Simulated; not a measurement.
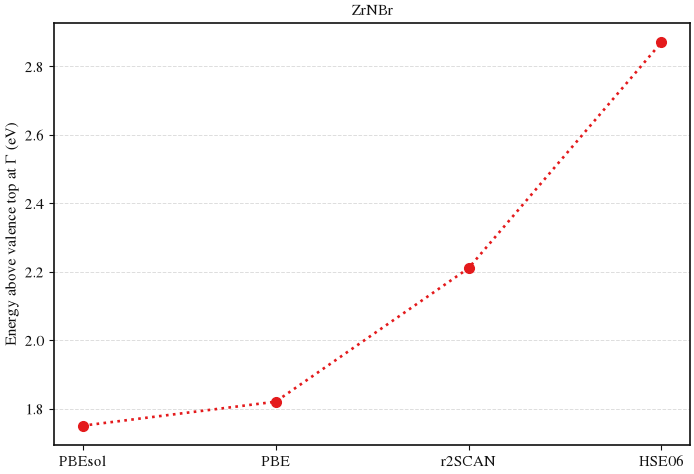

Lowest conduction level at Γ, counted from the valence-band top at Γ, by several methods on one cell of ZrNBr, space group Pmmn (No. 59), 6 atoms in the cell; a = 3.62 Å, b = 4.12 Å, c = 9.02 Å, α = 90.00°, β = 90.00°, γ = 90.00°. All runs are without spin-orbit coupling and carry no moments.

```
method      program  Γ (eV)
PBEsol  LAPW    1.75
   PBE      unnamed    1.82
r2SCAN  LAPW    2.21
 HSE06      unnamed    2.87
```

One method is left out: PBE0. Predict its row. It was run as: PBE0, built-in PAW, 6×4×2 k mesh, 420 eV cutoff, Fermi-Dirac smearing of 0.05 eV.

Answer. PBE0 keeps the long-range exact exchange that HSE06 screens off, so it lies above HSE06, here by 0.71 eV at Γ. PBE0 gives 3.58 eV at Γ, which is +1.76 eV from PBE at Γ.

How do the methods rank at Γ?

Answer. From low to high: PBEsol 1.75, PBE 1.82, r2SCAN 2.21, HSE06 2.87, PBE0 3.58 eV. Too close to rank are PBEsol against PBE (different bases, potentials and cutoffs).

Settings. PBEsol: all-electron LAPW, 7×7×3 k mesh, Fermi-Dirac smearing of 0.05 eV. PBE: built-in PAW, 7×7×3 k mesh, 420 eV cutoff, Fermi-Dirac smearing of 0.05 eV. r2SCAN: all-electron LAPW, 7×7×3 k mesh, Fermi-Dirac smearing of 0.05 eV. HSE06: built-in PAW, 6×4×2 k mesh, 420 eV cutoff, Fermi-Dirac smearing of 0.05 eV.

These are five of the 6 methods that were run on this cell. The runs come from different bases and meshes, which adds differences of its own. Spin-orbit coupling is left out, which matters for Br. The cell is a database's computed one. LDA, GGA and most meta-GGA functionals understate gaps. HSE06 and PBE0: the k mesh is thin for exact exchange. HSE06 and PBE0: the PAW data sets were made with another functional.

Wall-clock times with 6 atoms in the input: r2SCAN band structure, 16 s on 4 threads; PBEsol single point, 20 s on 4 threads; PBE band structure, 44 s on 2 threads; HSE06 band structure, 80 s on one NVIDIA H100 GPU, with 2 threads; PBE0 band structure, 91 s on one NVIDIA H100 GPU, with 2 threads. They ran on 2 to 4 threads of various AMD EPYC and Intel Xeon processors, plus one NVIDIA H100 GPU for 2 of the runs. This isn't a like-for-like benchmark. The hosts were shared, and the program was a development build.
